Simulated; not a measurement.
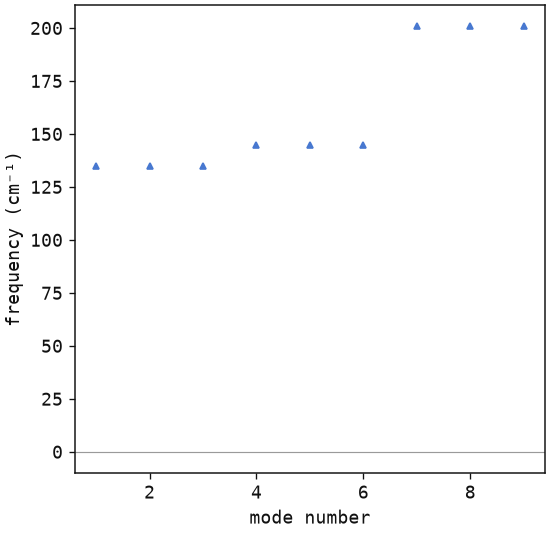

The picture above shows the zone-centre optical phonon frequencies (the three acoustic modes are left out).

Computed with an electronic-structure code: harmonic phonon frequencies at the zone centre with atoms at rest in the given cell, without the long-range term of polar modes, the three translations left out, imaginary frequencies are negative; plane waves with PAW datasets, Γ-centred k mesh. Level: PBEsol, no spin polarisation.

**For which of these solids was it computed?**
A. Cu₃Pd, Pm-3m (No. 221), 12.2 Å³/atom
B. YPd₃, Pm-3m (No. 221), 16.4 Å³/atom
C. InP₃, R-3m (No. 166), 19.6 Å³/atom

B, YPd₃: modes from 135.0 to 200.9 cm⁻¹. The others give: Cu₃Pd, modes from 152.5 to 249.7 cm⁻¹; InP₃, modes from 71.0 to 408.7 cm⁻¹.

For Cu₃Pd, limits of the calculation: a known weakness of the program can leave such a cell on a higher state; metal sensitive to the k mesh.

For InP₃, limits of the calculation: metal sensitive to the k mesh.

For YPd₃, limits of the calculation: metal sensitive to the k mesh.

Timing: 3 timed runs behind this (PBEsol phonon) took 1.8 to 6.5 min of wall time each, on 1 to 4 threads of Arm Neoverse V1 or Arm Neoverse V2. The hosts were shared, so the times are rough. The program was a development build.
